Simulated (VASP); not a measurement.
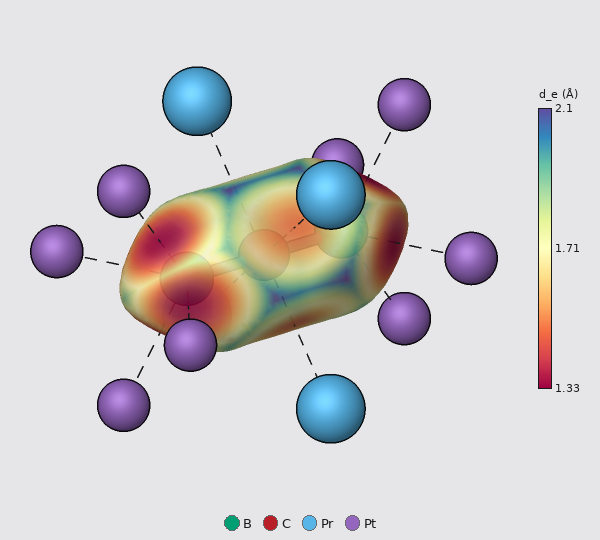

Hirshfeld surface computed for one CB2 unit (covalently bonded non-metal atoms) in PrB2Pt2C in space group I4/mmm, coloured by d_e. Dashed lines lead to the closest neighbours outside.

The surface is where the fragment's share of the procrystal density (the sum of the densities of spherically averaged neutral Hartree-Fock atoms) equals one half. d_i and d_e are the distances from the surface to the nearest nucleus inside and outside. From Rb on the atoms have core potentials, so only their outer electrons count.

Source of the atomic positions: a cell listed in the Materials Project, as set up for an electronic-structure calculation.

```cif
data_structure
_symmetry_space_group_name_H-M 'P 1'
_symmetry_Int_Tables_number 1
_cell_length_a 3.8743
_cell_length_b 3.8743
_cell_length_c 10.8069
_cell_angle_alpha 90.000
_cell_angle_beta 90.000
_cell_angle_gamma 90.000
_cell_volume 162.21
loop_
_atom_site_label
_atom_site_type_symbol
_atom_site_fract_x
_atom_site_fract_y
_atom_site_fract_z
_atom_site_occupancy
Pt1 Pt 0.50000 0.00000 0.25000 1
Pt2 Pt 0.00000 0.50000 0.25000 1
Pr1 Pr 0.00000 0.00000 0.00000 1
C1 C 0.50000 0.50000 0.00000 1
B1 B 0.00000 0.00000 0.36265 1
B2 B 0.50000 0.50000 0.13735 1
Pt3 Pt 0.00000 0.50000 0.75000 1
Pt4 Pt 0.50000 0.00000 0.75000 1
Pr2 Pr 0.50000 0.50000 0.50000 1
C2 C 0.00000 0.00000 0.50000 1
B3 B 0.50000 0.50000 0.86265 1
B4 B 0.00000 0.00000 0.63735 1
```

**What is the shortest distance from the fragment to an atom outside it?**

B–Pt, 2.29 Å.

**How is the surface shared among contacts (nearest atom inside ··· nearest atom outside)?**

B···Pt 57 %, C···Pr 31 %, B···Pr 11 %. The surface faces 12 neighbours with more than 2 % of its area each: 8 Pt + 4 Pr.

**Give the size and shape of the surface.**

It encloses about 20.8 Å³, has an area of about 40 Å² and a globularity of 0.92 (1 for a sphere).

Timing: the PBE single point behind this (6 atoms in its input) took 67 min of wall time on one MPI rank of Intel Xeon Platinum 8375C (Ice Lake). Command: `mpirun -np 1 vasp_std > vasp.out`. The host was shared, so the time is rough.
